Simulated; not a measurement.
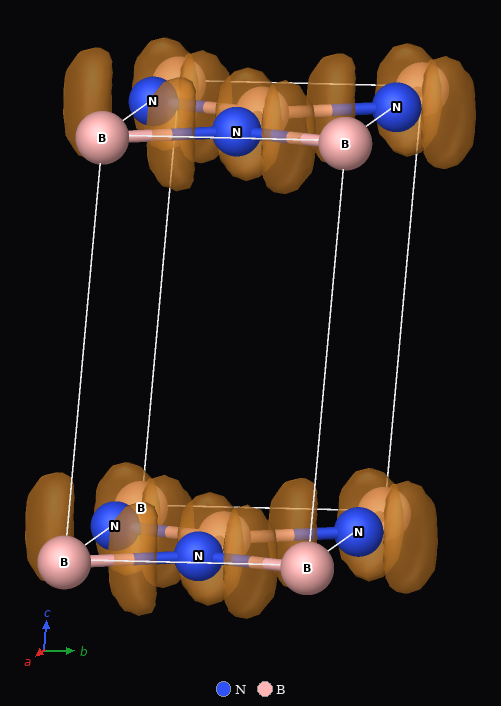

*BN. Isosurface of the electron localisation function at 0.85 (orange), seen slightly off an axis. Only the valence region is drawn (cores and ρ < 0.01 e/Å³ removed). Sticks mark near contacts.*

Space group Cm (the run itself found P1); a cell that goes back to a database of computed crystals (as listed there, or changed since), not necessarily the ambient phase.

Computed with an electronic-structure code, Kohn-Sham DFT of a periodic cell, PBE0, built-in PAW.

Input

```
crystal:
  lattice:
    - [2.5080409239, 0.0, 0.0]
    - [-1.2467107647, 2.1762310413, 0.0]
    - [-0.6306650796, -1.0881155206, 3.02254]
  atoms:
    - { symbol: "N", position: [0.668506, 0.332385, 0.984999] }
    - { symbol: B, position: [0.979643, 0.983499, 0.001806] }
hamiltonian:
  xc: pbe0
  pseudopotentials: { kind: paw }
kpoints:
  mp_grid: { grid: [7, 7, 5] }
scf:
  occupations: { method: fermi_dirac, width: 0.05 }
output:
  forces: true
  stress: true
  eigenvalues: true
  write_density: true
  write_potential: true
  elf: true
  volumetric_format: npy
relax:
  f_tol: 0.01
  max_steps: 40
  cell: { stress_tol: 0.05 }
```

Below, planes, directions and counts refer to the conventional cell (a = 4.32 Å, b = 2.50 Å, c = 4.58 Å, α = 90.02°, β = 117.88°, γ = 90.00°).

The fields are those of the run's last geometry, not of the input's.

Q: Where are the electrons localised?

A: The surface consists of six regions between bonded B–N atoms (shared pairs), counted in one cell of 4 atoms. Regions shared between cells count once.

Values along some short contacts:
B–N (1.44 Å): the ELF peaks at about 0.95 between the atoms; a polar covalent bond.

Timing: the PBE0 cell relaxation behind this (2 atoms in its input) took 5.3 min on one NVIDIA H100 GPU, with 2 threads of AMD EPYC 7R13 (Zen 3). The host was shared with other jobs. The program was a development build.
